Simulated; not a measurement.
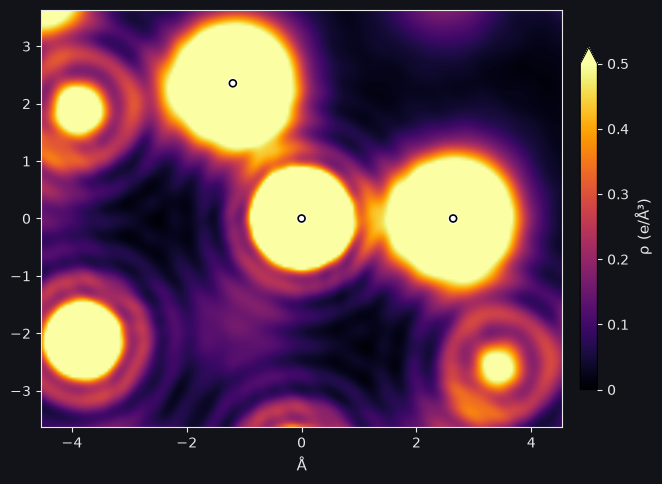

A point defect in GeSb2Te4, in a 56-site supercell (relaxed): valence pseudo-density, on a plane through the defect site (centre) and two of its neighbours; periodic copies of the defect may show near the edges. Circles mark nuclei.

Host space group R3m; k mesh 2×1×1, Gaussian smearing of 0.05 eV; spin-polarised. The host cell comes from a database of computed structures, not from a measurement. Periodic copies of the defect are only 8.6 Å apart, so its states may overlap. The defect started at one place with small seeded moments; other sites and spin states weren't tried.

Level of theory: DFT PBE, scalar-relativistic, plane waves, PAW.

Q: Which defect is it: interstitial H, Zn on a germanium site or interstitial Li?

A: Zn on a germanium site: the site holds an atom whose density differs from that of its host twins. Counted by group (filled d shells left out), the cell holds 2 valence electrons fewer than the perfect one, and no moment.

Run times: 2.2 min (neutral defect) and 26 s (perfect supercell), on 8 threads of Arm Neoverse V2 (shared host).
